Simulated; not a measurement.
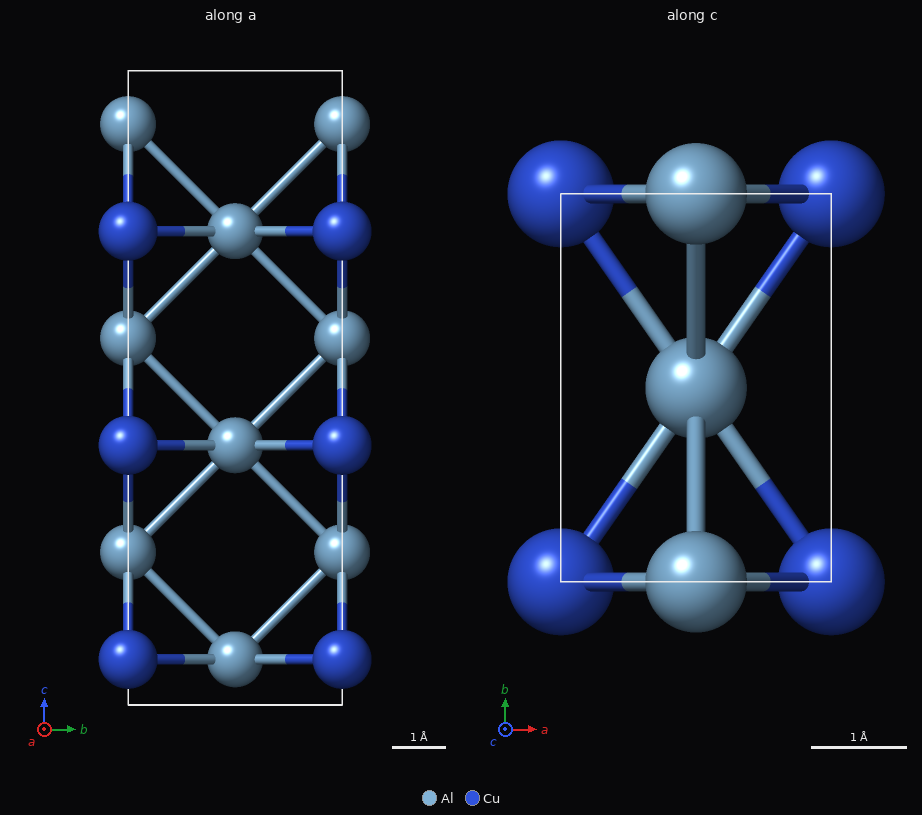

Structure drawing (ball-and-stick), viewed along the a axis and along the c axis. One conventional unit cell is framed, with atoms on its boundary repeated.

Al2Cu, space group Pmm2 (No. 25), a = 2.85 Å, b = 4.08 Å, c = 12.10 Å, α = 90.00°, β = 90.00°, γ = 90.00°.

The calculation used DFT PBEsol, scalar-relativistic, plane waves, PAW, with cutoff 420 eV, k-points about 0.14 Å⁻¹ apart, Gaussian smearing of 0.15 eV, no spin polarisation.

Does it come out as a metal, or with a gap?

No gap: in this calculation bands cross the Fermi level.

How far is the cell from zero pressure?

The computed pressure is 1.5 GPa (compressed: it would expand). The stress isn't hydrostatic: its largest component is 3.2 GPa in size.

The structure was taken from a structure listed in the Materials Project. The crystal was then opened or pressed together across a cut. It was run through an electronic-structure code as a DFT input.

At this level of theory the run's own cell isn't at rest (forces up to 1.0 eV/Å), so its distances can differ from those at equilibrium, the more so the softer the solid.

The PBEsol single point behind this (9 atoms in its input) took 52 s of wall time on 2 threads of Intel Xeon at 2.7 GHz, with a peak memory of 0.94 GiB. Command: `dft run input.yaml --threads 2 --pin off --max-ram 5120MiB --backend cpu --events-out ev --progress --plain --runs-dir out`. The host was shared with other jobs. The program was a development build.
